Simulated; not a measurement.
System: substitution (removed N, added Ga) in AlGa₃N₄.

Structure:
```xyz
8
Lattice="4.4676 0.0000 0.0000 0.0000 4.4676 0.0000 0.0000 0.0000 4.4676" Properties=species:S:1:pos:R:3 pbc="T T T"
Al    0.0000    0.0000    0.0000
Ga    2.2338    2.2338    0.0000
Ga    2.2338    0.0000    2.2338
Ga    0.0000    2.2338    2.2338
N     3.3730    3.3730    1.0946
N     3.3730    1.0946    3.3730
N     1.0946    3.3730    3.3730
N     1.0946    1.0946    1.0946
```

How it was computed, with an electronic-structure code: charge states of a point defect in a periodic supercell, each relaxed, energies over the elements' standard states with the Fermi level at the host's valence band top, point-charge and potential alignment terms added, no band filling term, levels over that top; plane waves with PAW datasets; energies extrapolated to zero smearing. Level: PBEsol, allowed.

- host atoms in supercell: 32
- wave cutoff: 420 eV
- k mesh: 2×2×2
- occupations: Gaussian
- smearing width: 0.01 eV
- k shift: (0.5, 0.5, 0.5) (mesh steps)
- start displacement: 0 Å
- defect kind: substitution
- removed element: N
- added element: Ga
- defect place: (0.755, 0.755, 0.245) (fraction of the host cell vector)
- host gap: 2.29 eV
- static dielectric xx yy zz: (9.92, 9.92, 9.92)

Predict the formation energy of each charge state against the Fermi level.

The stable charge changes at 1.92 eV (0/−1) above the valence band top. Of the charges run, the lowest is 0 at the valence band top, 0 at mid-gap and −1 at the conduction band bottom, 2.29 eV higher. With the Fermi level at mid-gap the formation energy is 7.9 eV against the elements' standard states.

```json
{"charge": "0", "formation energy with the Fermi level at the valence band top (eV)": "7.88"}
{"charge": "-1", "formation energy with the Fermi level at the valence band top (eV)": "9.80"}
{"charge": "-2", "formation energy with the Fermi level at the valence band top (eV)": "12.47"}
```

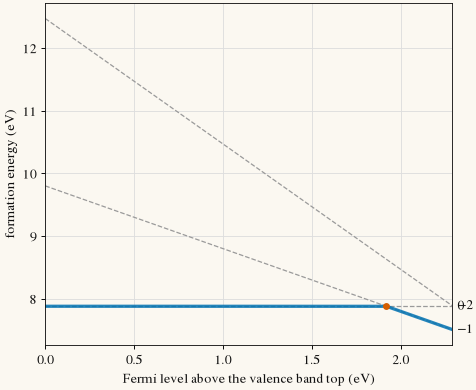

The thick line follows the lowest charge state; the axis spans the host's computed gap.

Limits of the calculation: a crossing between the sampled k points may be missed; charged cell in a neutralising background; coarse k mesh; potential alignment in doubt; small supercell; symmetry that the supercell leaves at the site kept.

Wall times with 32 atoms in the input: PBEsol single point, 6.8 s; PBEsol relaxation (3 runs), 30 to 87 s each. They ran on 4 threads of Arm Neoverse V1. Launch command: `dft run input.yaml --threads 4 --pin off --max-ram 10240MiB --backend cpu --events-out ev --progress --plain --runs-dir out`. Each time covers all that its run computed. The machines were shared, and the program was a development build.
